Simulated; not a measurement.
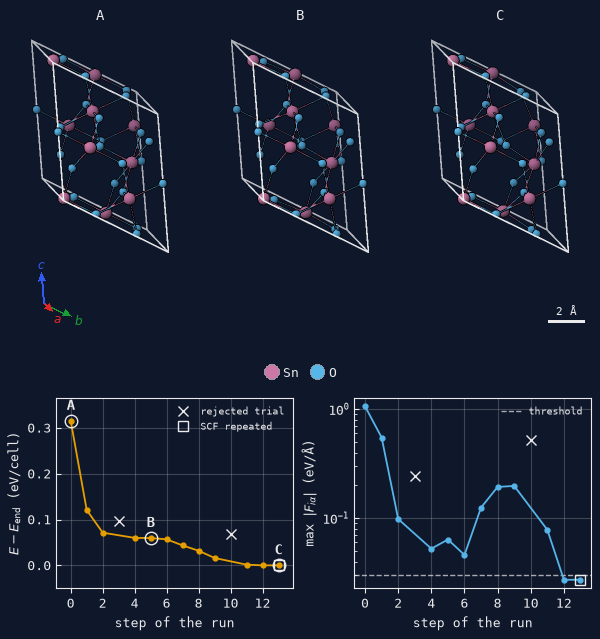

Frames of a relaxation of a defect cell of composition Sn₇O₁₆, marked on the history of the run. Style: ball-and-stick. Shown: the cell of the calculation (origin shifted), slightly off an axis.

Atoms near the defect were shaken at random by about 0.03 Å in each direction, so part of the fall in energy undoes that.

These are results of DFT PBE, scalar-relativistic, plane waves, PAW, not measurements.

The input:
```yaml
crystal:
  lattice:
    - [-4.8271899931, 4.8271899931, 0.0]
    - [-4.8271899931, -4.8271899931, 0.0]
    - [4.8271899931, 0.0, 6.4763047095]
  atoms:
    - { symbol: Sn, position: [0.875, 0.375, 0.75] }
    - { symbol: Sn, position: [0.125, 0.625, 0.25] }
    - { symbol: Sn, position: [0.375, 0.875, 0.75] }
    - { symbol: Sn, position: [0.5, 0.5, 0.0] }
    - { symbol: Sn, position: [0.75, 0.75, 0.5] }
    - { symbol: Sn, position: [0.0, 1.0, 0.0] }
    - { symbol: Sn, position: [0.25, 0.25, 0.5] }
    - { symbol: O, position: [0.9329390188, 0.1167362683, 0.2511040536], spin: 0.333 }
    - { symbol: O, position: [0.1815765205, 0.375, 0.75] }
    - { symbol: O, position: [0.4315765205, 0.625, 0.25] }
    - { symbol: O, position: [0.6815765205, 0.875, 0.75] }
    - { symbol: O, position: [0.312982679, 0.1326069527, 0.2546372202], spin: 0.333 }
    - { symbol: O, position: [0.5684234795, 0.375, 0.75] }
    - { symbol: O, position: [0.8184234795, 0.625, 0.25] }
    - { symbol: O, position: [0.0684234795, 0.875, 0.75] }
    - { symbol: O, position: [0.501411464, 0.1959770551, 0.0030284261], spin: 0.333 }
    - { symbol: O, position: [0.7514051562, 0.4453237872, 0.5030340056], spin: 0.333 }
    - { symbol: O, position: [0.0, 0.6934234795, 0.0] }
    - { symbol: O, position: [0.25, 0.9434234795, 0.5] }
    - { symbol: O, position: [0.4973008685, 0.8009012835, -0.0009075779], spin: 0.333 }
    - { symbol: O, position: [0.7494519735, 0.064386349, 0.4985092466], spin: 0.333 }
    - { symbol: O, position: [0.0, 0.3065765205, 0.0] }
    - { symbol: O, position: [0.25, 0.5565765205, 0.5] }
  host:
    lattice:
      - [4.8271899931, 0.0, 0.0]
      - [0.0, 4.8271899931, 0.0]
      - [0.0, 0.0, 3.2381523548]
    atoms:
      - { symbol: Sn, position: [0.5, 0.5, 0.5] }
      - { symbol: Sn, position: [0.0, 0.0, 0.0] }
      - { symbol: O, position: [0.1934234795, 0.8065765205, 0.5] }
      - { symbol: O, position: [0.8065765205, 0.1934234795, 0.5] }
      - { symbol: O, position: [0.3065765205, 0.3065765205, 0.0] }
      - { symbol: O, position: [0.6934234795, 0.6934234795, 0.0] }
basis:
  ecutwfc: 420
  xc_grid: 2
kpoints:
  mp_grid: { grid: [3, 3, 3], shift: [0.0, 0.0, 0.0] }
hamiltonian:
  xc: pbe
scf:
  occupations: { method: gaussian, width: 0.02 }
  lower_state_search: "off"
output:
  forces: true
  stress: false
  eigenvalues: true
  populations: true
  charged_corrections:
    defect_position: [0.625, 0.125, 0.25]
    epsilon: [[14.0244, 0.0, 0.0], [0.0, 14.0244, 0.0], [0.0, 0.0, 10.8933]]
  write_density: true
  write_potential: true
  elf: true
  volumetric_format: npy
magnetization:
  spin_polarized: true
relax:
  adjacent_minimum: "off"
  f_tol: 0.03
  max_steps: 40
```

Launched with:
```bash
dft run input.yaml --threads 8 --pin off --max-ram 16384MiB --backend cpu --events-out ev --progress --plain --runs-dir out
```

Q: Describe the path.

A: The atom that moves furthest is O17 (0.43 Å roughly along [3 3 2]). Largest moves by element: O 0.43 Å, Sn 0.19 Å. The cell stays as it was. Some distances before and after: Sn5–O21 2.151 → 2.009 Å, Sn3–O16 2.109 → 2.011 Å, Sn4–O16 2.086 → 2.009 Å, Sn1–O21 2.060 → 2.011 Å. Among the angles between lasting bonds that change: O15–Sn5–O17 89.6° → 74.2°, O17–Sn5–O21 179.7° → 166.2°, O16–Sn4–O20 179.4° → 166.1°. After 10 accepted moves (13 points after the start) the energy has fallen by 0.315 eV per cell of the calculation. Largest force component: 1.1 eV/Å at the start, 0.027 eV/Å at the end. The line search rejected the trial steps at points 3, 10 of the run, counted from 0. 1 step only repeated the SCF at the same geometry. From step 0 to 5: O atoms move most (0.25 Å), energy −0.256 eV per cell of the calculation. From step 5 to 13: O atoms move most (0.28 Å), energy −59.6 meV per cell of the calculation.

| step | E − E(0), meV/atom | largest force component, eV/Å | note |
| --- | --- | --- | --- |
| 0 | 0.00 | 1.0598 |  |
| 1 | -8.46 | 0.5498 |  |
| 2 | -10.61 | 0.0982 |  |
| 3 | -9.50 | 0.2417 | rejected |
| 4 | -11.10 | 0.0525 |  |
| 5 | -11.12 | 0.0637 |  |
| 6 | -11.24 | 0.0460 |  |
| 7 | -11.82 | 0.1252 |  |
| 8 | -12.32 | 0.1935 |  |
| 9 | -13.01 | 0.1977 |  |
| 10 | -10.69 | 0.5182 | rejected |
| 11 | -13.64 | 0.0783 |  |
| 12 | -13.71 | 0.0272 |  |
| 13 | -13.71 | 0.0273 | same geometry, SCF repeated |

Limits of the set-up: the periodic images lie only 6.8 Å apart, so the values are limited by the cell's size.

Cost: the PBE relaxation behind this (23 atoms in its input) needed 7 min of wall time on 8 threads of Arm Neoverse V2, with a peak memory of 2 GiB. The machine was shared, so the time is rough. The program was a development build.
